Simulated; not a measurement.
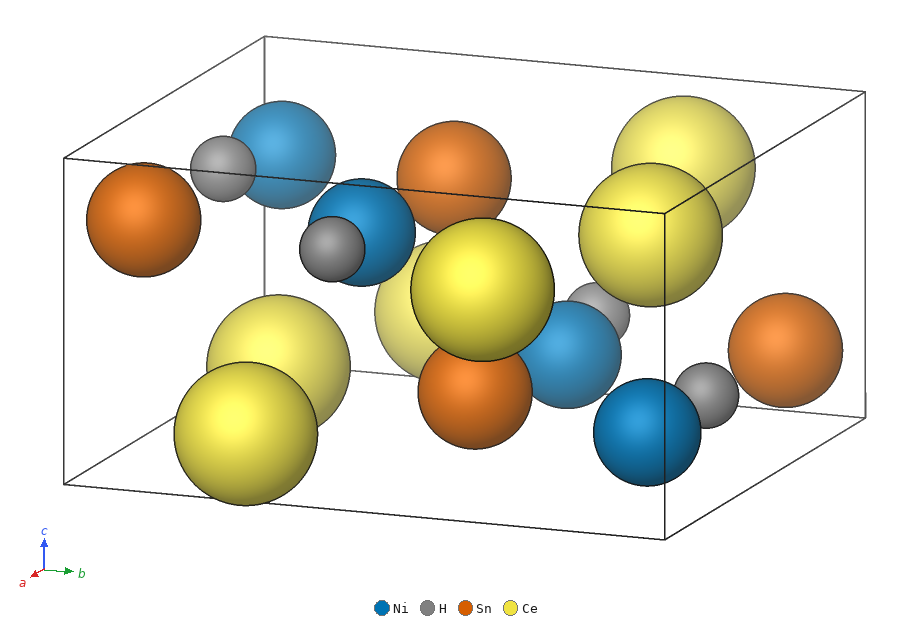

This spheres-only model is shown slightly off an axis. The simulation cell is outlined; an atom on or near a face, edge or corner is repeated at each equivalent position.

```
CELL_PARAMETERS angstrom
7.33655 0.00000 0.00000
0.00000 8.56099 0.00000
0.00000 0.00000 4.45788
ATOMIC_POSITIONS crystal
Ni 0.78680 0.89990 0.23300
Ni 0.21320 0.10010 0.73300
Ni 0.71320 0.39990 0.73300
Ni 0.28680 0.60010 0.23300
H 0.43250 0.07570 0.76800
H 0.56750 0.92430 0.26800
H 0.06750 0.57570 0.26800
H 0.93250 0.42430 0.76800
Sn 0.67290 0.57530 0.25900
Sn 0.32710 0.42470 0.75900
Sn 0.82710 0.07530 0.75900
Sn 0.17290 0.92470 0.25900
Ce 0.01000 0.30630 0.21100
Ce 0.99000 0.69370 0.71100
Ce 0.49000 0.80630 0.71100
Ce 0.51000 0.19370 0.21100
```

Level of theory and settings: DFT, PAW plane waves, PBE, a cutoff energy of 420 eV, a 3×2×4 k-point mesh, Fermi-Dirac smearing of 0.1 eV, no spin polarisation (a spin-restricted run, not always the ground state).

Q: Predict the Bader charges.

A: Ce +1.38 e; Ni -0.51 e; Sn -0.40 e; H -0.48 e.

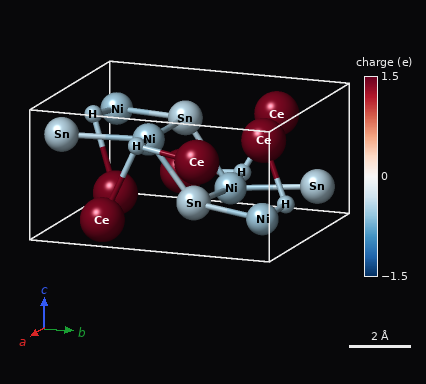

The atoms coloured by those charges.

Origin: a structure as deposited in the Crystallography Open Database, scaled to 104.1 % of the listed volume; unrelaxed. It was run through an electronic-structure code as a DFT input.

At this level of theory the cell isn't at rest (force components up to 1.0 eV/Å), so its distances can differ from those at equilibrium, the more so the softer the solid.

Time and hardware: the run behind this (16 atoms in its input) took 3.8 min of wall time on one thread of Arm Neoverse V1, with a peak memory of 0.72 GiB. Command: `dft run input.yaml --threads 1 --pin off --max-ram 2560MiB --backend cpu --events-out ev --progress --plain --runs-dir out`. The host was shared, and the program was a development build.
